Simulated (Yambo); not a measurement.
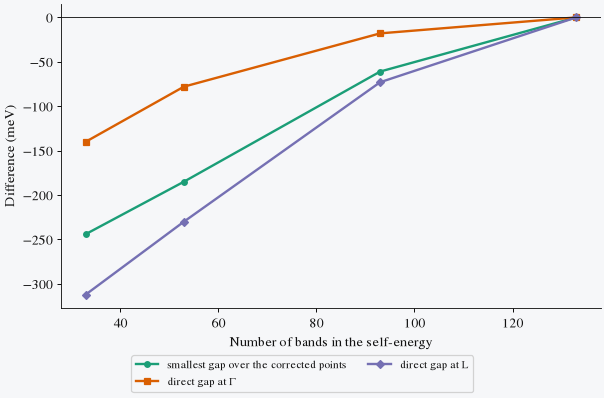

G0W0 gaps of rocksalt AgBr, space group Fm-3m, 2 atoms in the primitive cell (cubic a = 5.740 Å) as the number of bands in the self-energy is raised, all else fixed. The plot shows differences from the last run. Method: PBEsol, PseudoDojo 0.4.1 SR PBEsol standard, no spin polarisation, no spin-orbit coupling, 4×4×4 k mesh, 1116 eV cutoff, fixed occupations (Yambo); in the last run, G0W0 with frequency dependence of W plasmon pole, bands in the response 133, bands in the self-energy 133, cutoff of the response matrix 12 Ry and cutoff of exchange and Vxc 82 Ry.

> Which number of bands in the self-energy is enough for 10 meV?

The smallest gap over the corrected points starts −244 meV from the last run and still moves by 61 meV in the last step, from 93 to 133. The direct gap at Γ starts −140 meV from the last run and still moves by 18 meV in the last step, from 93 to 133. The direct gap at L starts −312 meV from the last run and still moves by 73 meV in the last step, from 93 to 133. This holds at the response cutoff of these runs; a larger one needs more bands.

| number of bands in the self-energy | smallest gap over the corrected points (eV) | direct gap at Γ (eV) | direct gap at L (eV) |
| --- | --- | --- | --- |
| 33 | 1.404 | 3.605 | 4.242 |
| 53 | 1.463 | 3.667 | 4.324 |
| 93 | 1.587 | 3.727 | 4.481 |
| 133 | 1.648 | 3.745 | 4.554 |

The k mesh is coarse (spacing up to 0.47 Å⁻¹), so the values aren't converged. Spin-orbit coupling is left out, which matters for Br. The settings that aren't varied aren't converged either.

Timing: 4 timed runs behind this (inputs of 2 atoms) took 47 s to 2.8 min of wall time each, on one thread of Arm Neoverse V2. The hosts were shared with other jobs, which can slow a run. The ground-state runs before Yambo's aren't counted.
